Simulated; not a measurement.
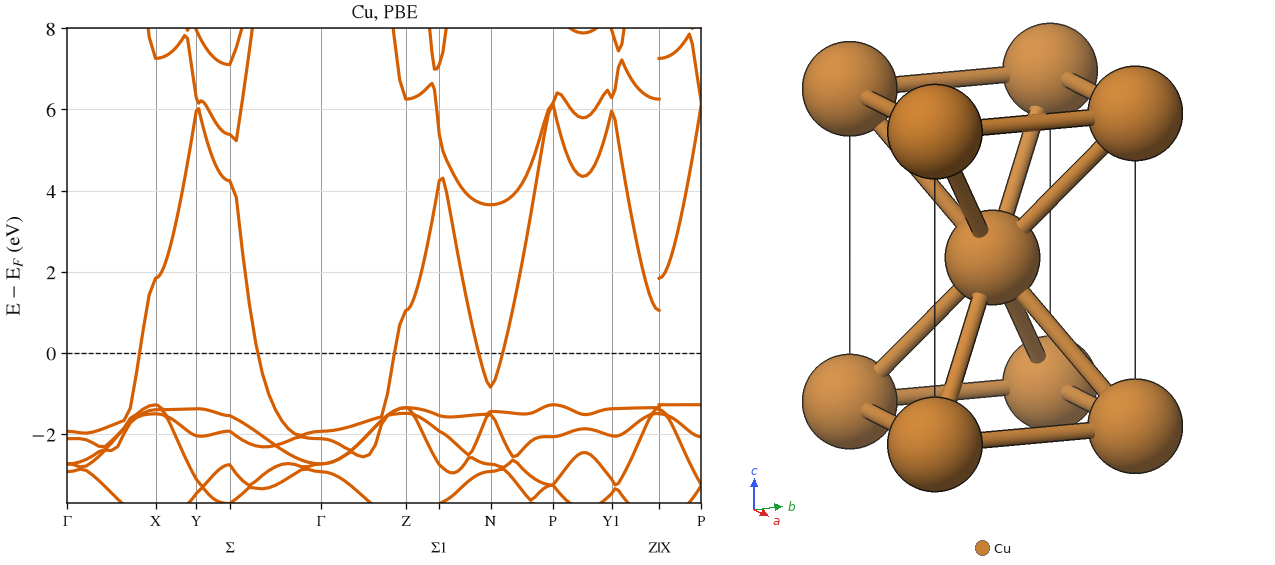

Band structure, beside the structure. Energies are counted from the Fermi level.

The material is Cu, space group I4/mmm, 1 atom in the primitive cell; a = 2.556 Å, c = 3.760 Å (tetragonal axes).

Level of theory: PBE, built-in PAW, no spin polarisation, no spin-orbit coupling, 10×10×10 k mesh, 420 eV cutoff, Fermi-Dirac smearing of 0.05 eV.

**Metal, semiconductor or insulator?**

A metal: 1 band crosses the Fermi level along this path.

**On which lines of the path do bands cross the Fermi level?**

Bands cross the Fermi level on Γ–X, Σ–Γ, Γ–Z, Σ1–N and N–P, and not on X–Y, Y–Σ, Z–Σ1, P–Y1, Y1–Z and X–P.

**Which levels at Z lie nearest to the Fermi level?**

At Z the nearest levels lie 1.35 eV below and 1.04 eV above the Fermi level.

The k mesh is thin for a metal, so its Fermi level is uncertain. The cell is under a strain of +4 % (uniaxial). The cell is at −3 GPa in this functional. In reduced coordinates of the cell that was run, X is (0, 0.5, 0.5), Y is (−0.231, 0.5, 0.269), Σ is (−0.366, 0.366, 0), Z is (0.5, 0.5, 0), Σ1 is (0.366, 0.634, 0), N is (0, 0.5, 0), P is (0.25, 0.75, 0.5) and Y1 is (0.5, 0.769, 0.269).

Run time: the PBE band structure behind this needed 1.2 s (wall time) on 2 threads of Arm Neoverse V2, with a peak memory of 0.26 GiB. The command was `dft run input.yaml --threads 2 --pin off --max-ram 5632MiB --backend cpu --events-out ev --progress --plain --runs-dir out`. The host was shared, so the time is rough. The program was a development build.
